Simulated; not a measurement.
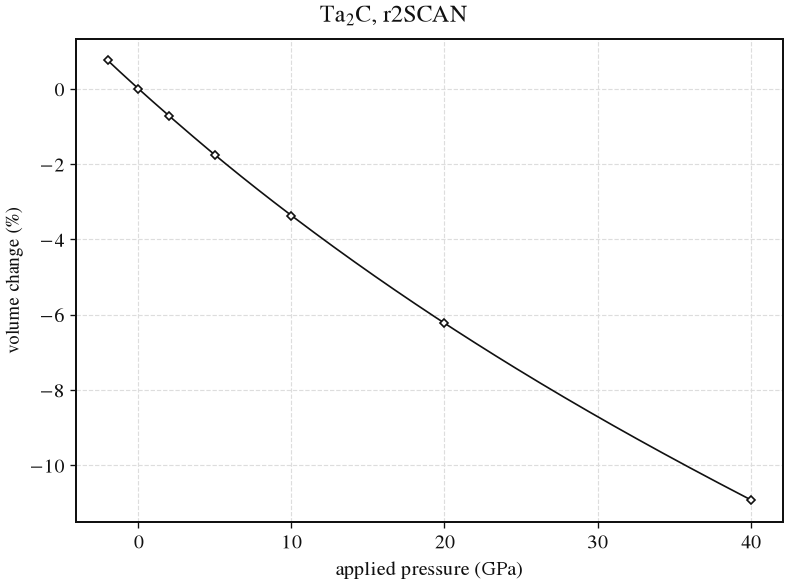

The figure shows the volume change against applied pressure for Ta₂C, space group P-3m1 (No. 164).

Structure:
```xyz
3
Lattice="3.1102 0.0000 0.0000 -1.5551 2.6935 0.0000 0.0000 0.0000 4.9423" Properties=species:S:1:pos:R:3 pbc="T T T"
Ta    0.0000    1.7957    1.2534
Ta    1.5551    0.8978    3.6889
C     0.0000    0.0000    0.0000
```

Computed with an electronic-structure code: volume, enthalpy and cell of a crystal along a series of hydrostatic pressures at zero temperature, keeping its symmetry; changes are against the given cell; the k mesh follows the cell and the gap; plane waves with PAW datasets, Γ-centred k mesh; energies extrapolated to zero smearing. Level: r2SCAN, no spin polarisation.

wave cutoff 500 eV; occupations Gaussian; k mesh at zero pressure 18×18×8; smearing width at zero pressure 0.1 eV.

From this curve and the settings, what does the calculation give for the change of a, change of c and enthalpy change at the same points?

The change of a falls from 0.25 % at applied pressure −2 GPa to −3.88 % at 40 GPa. The change of c falls from 0.25 % at applied pressure −2 GPa to −3.58 % at 40 GPa. The enthalpy change rises from −0.17 eV/atom at applied pressure −2 GPa to 3.24 eV/atom at 40 GPa.

```tsv
applied pressure (GPa)	change of a (%)	change of c (%)	enthalpy change (eV/atom)
-2	0.25	0.25	-0.17
0	0.00	0.00	0.00
2	-0.24	-0.24	0.17
5	-0.60	-0.58	0.43
10	-1.15	-1.10	0.85
20	-2.17	-2.03	1.67
40	-3.88	-3.58	3.24
```

Timing: 7 timed runs behind this (inputs of 3 atoms) took 91 s to 2.2 min of wall time each (median 97 s), on one thread of Arm Neoverse V1 or Arm Neoverse V2. Among them: r2SCAN cell relaxation, 2.2 min. Launch command: `dft run input.yaml --threads 1 --pin off --max-ram 2560MiB --backend cpu --events-out ev --progress --plain --runs-dir out`. The hosts were shared, and the program was a development build.
